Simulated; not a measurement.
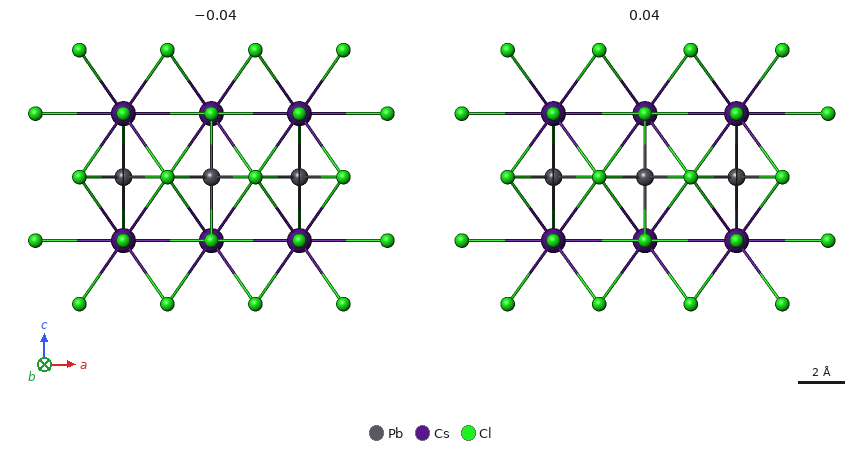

Solid CsPbCl$_{3}$ (set up in Cmmm), held at several strains, with the atoms relaxed (per unit of the tabulated number the cell is strained by 0.5 along a, −0.5 along b). The picture shows the first and the last member. Style: ball-and-stick. Shown: the conventional cell (2 times the calculation's cell), along the b axis. Lengths and directions refer to the drawn axes.

Computed with an electronic-structure code: PBE, built-in PAW. (plane-wave cutoff 420 eV; k-point mesh 4 × 4 × 4; occupations fermi-dirac; smearing width 0.05 eV; no spin polarisation; atoms relaxed in a fixed cell; force threshold 0.01 eV/Å)

```json
{"strain": "−0.04", "energy (meV/atom)": "1.02"}
{"strain": "−0.02", "energy (meV/atom)": "0.25"}
{"strain": "−0.01", "energy (meV/atom)": "0.06"}
{"strain": "0", "energy (meV/atom)": "0.00"}
{"strain": "0.01", "energy (meV/atom)": "?"}
{"strain": "0.02", "energy (meV/atom)": "0.25"}
{"strain": "0.04", "energy (meV/atom)": "1.02"}
```

Question: Fill in the missing row.

Answer: A parabola through three neighbouring rows (−0.01, 0, 0.02) gives, with Lagrange weights, (−0.3333)(0.06) + (1.0000)(0.00) + (0.3333)(0.25) = 0.06 meV/atom. The calculation gives 0.06 meV/atom. The estimate is right to the digits shown. From the first member to the last: Cl–Cs 3.884 → 4.043 Å, Cl–Cs 4.043 → 3.884 Å.

The whole series:

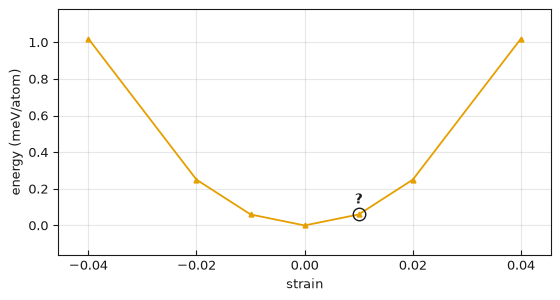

Whether another phase lies lower wasn't checked.

Run times: 7 timed runs behind this (PBE relaxation; inputs of 5 atoms) needed 1.1 to 2.3 s of wall time each (median 2.1 s), on 2 threads of Intel Xeon 6975P-C (Granite Rapids). Launch command: `dft run input.yaml --threads 2 --pin off --max-ram 5632MiB --backend cpu --events-out ev --progress --plain --runs-dir out`. The hosts were shared, so the times are rough. The program was a development build.
